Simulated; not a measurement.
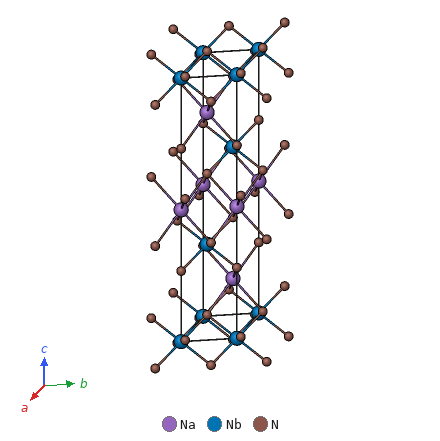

NaNbN2, space group R-3m:H (No. 166), a = 3.144 Å, b = 3.144 Å, c = 16.933 Å, α = 90.00°, β = 90.00°, γ = 120.00°

| site | Wyckoff | x | y | z |
| --- | --- | --- | --- | --- |
| Na | 3b | 0.6667 | 0.3333 | 0.8333 |
| Nb | 3a | 0.0000 | 0.0000 | 0.0000 |
| N | 6c | 0.0000 | 0.0000 | 0.7321 |

Geometry: the structure of a calculation's input, shown in its standard cell.

Q: How is the cell volume shared among the sites in a plain Voronoi partition?

A:
```tsv
site	faces above 1 % of the sphere	volume (Å³)	solid angle by neighbour (%)
Na	12	14.67	N 78 Na 22 Nb 0
Nb	6	9.76	N 100 Na 0
N	9	11.95	Nb 50 Na 39 N 11
```

Weighted by multiplicity the volumes add up to the cell volume, 145.0 Å³.

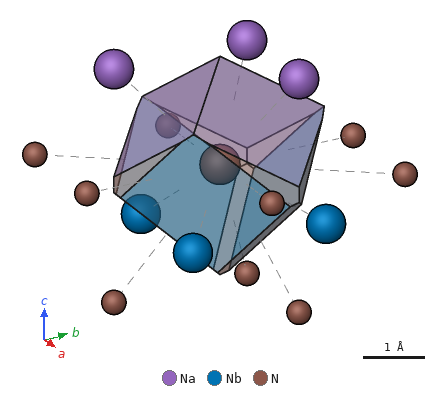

The computed Voronoi cell of N, with the neighbours that bound it.

The PBEsol single point behind this (16 atoms in its input) took 2.2 s of wall time on 4 threads (processor not recorded). The program was a development build.
